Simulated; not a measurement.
# IrO₂: geometry relaxation (part 2 of 2)

IrO₂ (P4₂/mnm, 6 atoms in the cell); DFT r2SCAN, scalar-relativistic, plane waves, PAW, no spin polarisation; cutoff 500 eV, 8×8×12 k-mesh, Gaussian smearing of 0.1 eV. The structure derives from an entry of the Crystallography Open Database. It belongs to a series of runs on one base structure; here: volume × 0.94, shape and atoms relaxed.

Geometry of the input (Å; fractional positions):
```
4.3851  0.0000  0.0000
0.0000  4.3851  0.0000
0.0000  0.0000  3.1119
Ir 0.0000  0.0000  0.0000
Ir 0.5000  0.5000  0.5000
O  0.3090  0.3090  0.0000
O  0.1910  0.8090  0.5000
O  0.6910  0.6910  0.0000
O  0.8090  0.1910  0.5000
```

```
basis re-selected at this cell: Δ(F+E_penalty+E_count) = -1.794e-5 eV, ΔP = -0.000 GPa vs the last step (what re-selecting the basis moved, of the pressure what is left beyond the Pulay correction that the steps carried, after the strain that the cell walked since its last selection, with what the two solves' SCF thresholds leave and, on support functions, any second-order correction that the steps lacked; it is no measure of the basis error at this ecutwfc). This SCF's stress stands 3.94e-2 GPa from its target on what of the cell is left free (relax.cell.stress_tol is 1.00e-1 GPa) and its largest allowed force component is 3.94e-3 eV/Å (relax.f_tol is 1.00e-2 eV/Å): within both
SCF converged after 5 iterations
Free energy (F): -26166.848422 eV
Harris-Foulkes:  -26166.848422 eV  (|F-HF|=7.28e-12)
Internal energy: -26166.837530 eV  (E = F + TS)
E sigma→0 (E₀):  -26166.842976 eV
Entropy (-TS):   -0.010892 eV (-1.815 meV/atom)
Fermi energy:    15.716636 eV
--- Per-component energies (eV) ---
  E_band       = -444.104211
  E_kinetic    = 1957.667884
  E_local      = -4266.367475  (includes V_loc(G=0)·N_el)
  E_nonlocal   = 340.742550
  E_hartree    = 1584.259865
  E_xc         = -801.844046
  E_vxc        = -1083.232691  (∫ρ·V_xc dr)
  E_paw        = -19140.478849  (= ΣΔE_a)
  E_vpaw       = -627.840506  (= ΣTr[D̂ρ^β])
  E_aug_tail   = 0.004221  (compensation charges beyond the density's cutoff)
  E_vtau       = 66.402124  (kinetic-family band-sum trace: ∫τ·v_τ [+ j·A + Jᵃ·Aᵃ] dr)
  E_ewald      = -5840.060129
  E_core_change = -0.761551  (= ΣΔE_core)
  E_smearing   = -0.010892  (= −TS)
  E_closure    = -0.000000  (closes the sum)
  Σ components = -26166.848422   (vs F -26166.848422, Δ=0.00e0)
--- Forces (eV/Å), atoms counted from 1 ---
  atom   1  Ir    -0.00000000    -0.00000000     0.00000000
  atom   2  Ir     0.00000000     0.00000000     0.00000000
  atom   3  O     -0.00394492    -0.00394492     0.00000000
  atom   4  O      0.00394492    -0.00394492     0.00000000
  atom   5  O      0.00394492     0.00394492     0.00000000
  atom   6  O     -0.00394492     0.00394492     0.00000000
  max |Σ_I F_I| component: 1.39e-17 eV/Å
--- Stress (GPa, compression-positive) ---
       20.816838       0.000000       0.000000
        0.000000      20.816838       0.000000
        0.000000       0.000000      20.875945
  P = ⅓ Tr σ = 20.8365 GPa (208.365 kbar)
--- Band table (eV; the first three rows and the last of 105) ---
  k-point 0: bands = ["-79.8365", "-79.8336", "-36.2384", "-36.2384", "-36.1368", "-36.1118", "-35.9404", "-35.9404", "-7.3177", "-6.0419", "-4.6790", "-4.6790", "4.9543", "5.1277", "6.8263", "6.8962", "6.8962", "9.9254", "10.3261", "10.3261", "11.6632", "12.3747", "12.3747", "12.8392", "12.9118", "13.0267", "13.0267", "13.1921", "13.3780", "17.1477", "17.1817", "20.7520", "20.7520", "20.9565", "22.4766"]
  k-point 1: bands = ["-79.8362", "-79.8334", "-36.2376", "-36.2376", "-36.1458", "-36.1217", "-35.9392", "-35.9392", "-7.2424", "-5.9974", "-4.7269", "-4.7269", "5.0581", "5.2052", "6.9035", "6.9593", "6.9593", "9.6362", "10.3801", "10.3801", "11.1768", "11.8901", "11.8901", "12.7695", "13.1755", "13.2424", "13.4601", "13.5384", "13.5384", "17.0672", "17.3494", "20.5202", "20.5202", "21.1687", "22.2882"]
  k-point 2: bands = ["-79.8354", "-79.8329", "-36.2353", "-36.2353", "-36.1701", "-36.1486", "-35.9359", "-35.9359", "-7.0287", "-5.8800", "-4.8551", "-4.8551", "5.3595", "5.4238", "7.1319", "7.1319", "7.1332", "8.9653", "10.3258", "10.4959", "10.4959", "11.2808", "11.2808", "12.3527", "13.4071", "13.5654", "13.6046", "14.2539", "14.2539", "16.8343", "17.7881", "20.0005", "20.0005", "21.4744", "22.0625"]
  k-point 104: bands = ["-79.8313", "-79.8313", "-36.2633", "-36.2633", "-36.2270", "-36.2270", "-35.9230", "-35.9230", "-5.5802", "-5.5802", "-5.4723", "-5.4723", "6.7018", "6.7018", "6.9284", "6.9284", "7.5643", "7.5643", "9.6786", "9.6786", "10.7744", "10.7744", "12.0689", "12.0689", "13.5090", "13.5090", "14.3432", "14.3432", "15.1763", "15.1763", "18.5323", "18.5323", "19.7853", "19.7853", "25.4924"]
--- Relaxed structure (3 steps of the walk, 3 accepted, 1 SCFs on fresh bases) ---
  F+E_penalty+E_count = -26166.84842199 eV   max|allowed force component| = 3.945e-3 eV/Å   (the final SCF, on the basis selected at the relaxed cell)
  cell:  # Å, volume = 59.8398 Å³
    - [4.373831941461947, -2.699007187432768e-35, 0.0]
    - [-2.699007187432768e-35, 4.373831941461947, 0.0]
    - [0.0, 0.0, 3.127996052984043]
  atoms:
    - { symbol: Ir, position: [-8.241482662011404e-21, -1.2362223993017118e-20, 0.0] }
    - { symbol: Ir, position: [0.5, 0.5, 0.5] }
    - { symbol: O, position: [0.3094353965258557, 0.3094353965258557, 0.0] }
    - { symbol: O, position: [0.1905646034741442, 0.8094353965258556, 0.5] }
    - { symbol: O, position: [0.6905646034741443, 0.6905646034741443, 0.0] }
    - { symbol: O, position: [0.8094353965258556, 0.1905646034741442, 0.5] }
```

Trajectory as extended XYZ (Å, eV, eV/Å), 4 frames, from step=1 to step=4
```
6
Lattice="4.3851 0.0000 0.0000 0.0000 4.3851 0.0000 0.0000 0.0000 3.1119" Properties=species:S:1:pos:R:3:forces:R:3 step=1 energy=-26166.84515 pressure_GPa=21.40
Ir    0.0000    0.0000    0.0000    0.0000   0.0000   0.0000
Ir    2.1926    2.1926    1.5559    0.0000   0.0000   0.0000
O     1.3549    1.3549    0.0000   -0.0354  -0.0354   0.0000
O     0.8377    3.5474    1.5559    0.0354  -0.0354   0.0000
O     3.0303    3.0303    0.0000    0.0354   0.0354   0.0000
O     3.5474    0.8377    1.5559   -0.0354   0.0354   0.0000
6
Lattice="4.3724 0.0000 0.0000 0.0000 4.3724 0.0000 0.0000 0.0000 3.1301" Properties=species:S:1:pos:R:3:forces:R:3 step=2 energy=-26166.84833 pressure_GPa=20.77
Ir    0.0000    0.0000    0.0000    0.0000   0.0000   0.0000
Ir    2.1862    2.1862    1.5650    0.0000   0.0000   0.0000
O     1.3536    1.3536    0.0000   -0.0147  -0.0147   0.0000
O     0.8326    3.5398    1.5650    0.0147  -0.0147   0.0000
O     3.0188    3.0188    0.0000    0.0147   0.0147   0.0000
O     3.5398    0.8326    1.5650   -0.0147   0.0147   0.0000
6
Lattice="4.3738 0.0000 0.0000 0.0000 4.3738 0.0000 0.0000 0.0000 3.1280" Properties=species:S:1:pos:R:3:forces:R:3 step=3 energy=-26166.84840 pressure_GPa=20.84
Ir    0.0000    0.0000    0.0000    0.0000   0.0000   0.0000
Ir    2.1869    2.1869    1.5640    0.0000   0.0000   0.0000
O     1.3534    1.3534    0.0000   -0.0040  -0.0040   0.0000
O     0.8335    3.5403    1.5640    0.0040  -0.0040   0.0000
O     3.0204    3.0204    0.0000    0.0040   0.0040   0.0000
O     3.5403    0.8335    1.5640   -0.0040   0.0040   0.0000
6
Lattice="4.3738 0.0000 0.0000 0.0000 4.3738 0.0000 0.0000 0.0000 3.1280" Properties=species:S:1:pos:R:3:forces:R:3 step=4 energy=-26166.84842 pressure_GPa=20.84
Ir    0.0000    0.0000    0.0000    0.0000   0.0000   0.0000
Ir    2.1869    2.1869    1.5640    0.0000   0.0000   0.0000
O     1.3534    1.3534    0.0000   -0.0039  -0.0039   0.0000
O     0.8335    3.5403    1.5640    0.0039  -0.0039   0.0000
O     3.0204    3.0204    0.0000    0.0039   0.0039   0.0000
O     3.5403    0.8335    1.5640   -0.0039   0.0039   0.0000
```

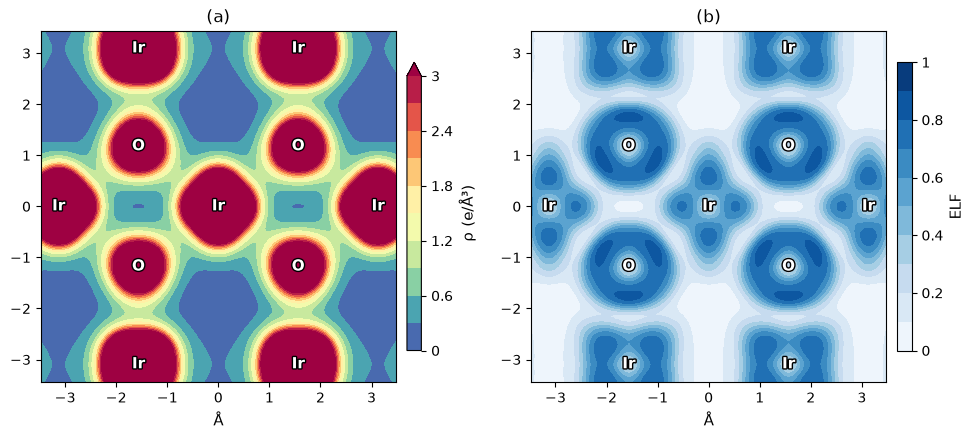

Fig. 1: (a) valence charge density (pseudo); (b) electron localisation function on the (110) plane of the conventional cell. The section cuts through Ir and O sites. Ir–O (1.91 Å): the density is about 1.1 e/Å³ at the midpoint; the ELF is about 0.20 at the midpoint; a polar contact without a shared pair, in a metal. Ir–O (1.96 Å): ρ at the midpoint is about 0.95 e/Å³; the ELF is about 0.20 at the midpoint (no shared pair; the contact is polar). Away from the nuclei the density in this plane falls to 0.07 e/Å³ at its lowest. The strong features right at Ir lie inside the PAW spheres (semicore, d or f shells) and say nothing about bonding. The plotted fields are those of the smooth pseudo-waves, so they aren't physical inside the PAW spheres.

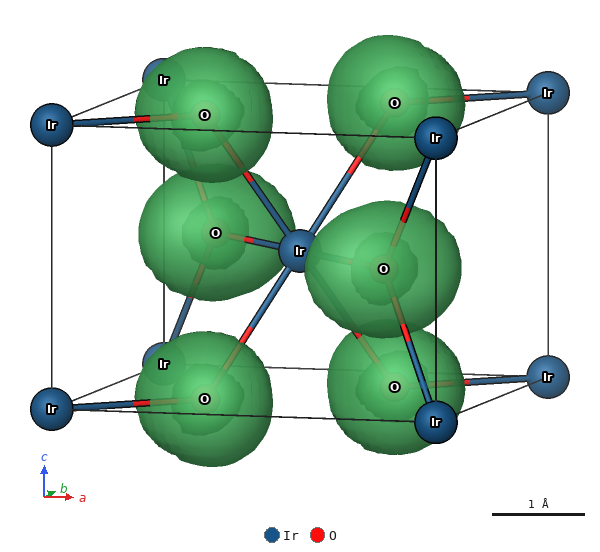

Fig. 2: Isosurface of the electron localisation function at 0.7 (green), seen slightly off an axis. Core shells and regions of very low density are left out. Sticks mark near contacts. The outline is the cell set on symmetry axes. Values along some short contacts: Ir–O (1.91 Å): the ELF is about 0.20 at the midpoint (a polar contact without a shared pair, in a metal). Ir–O (1.96 Å): the ELF is about 0.20 at the midpoint (no shared pair; the contact is polar).

Key numbers

```csv
quantity,value
outcome,converged
space group (tolerance 0.01 Å),P4₂/mnm (136)
electrons treated,58
free energy,−26166.8484 eV
Fermi energy,15.717 eV
gap on the k-point mesh,none (metallic)
pressure,20.84 GPa
final volume,59.84 Å³
largest force (length of the vector) at the end,0.006 eV/Å
final cell,"a = 4.374 Å, b = 4.374 Å, c = 3.128 Å, α = 90.00°, β = 90.00°, γ = 90.00°"
wall time,55 s (CPU time 1.8 min)
peak memory,0.6 GiB
```

Remarks

Spin–orbit coupling is left out, which matters for Ir. The cell is under a pressure of 21 GPa at this level, so it is not at its volume of zero pressure.

Hardware: 2 threads of Arm Neoverse V1. The host was shared with other jobs. The program was a development build.
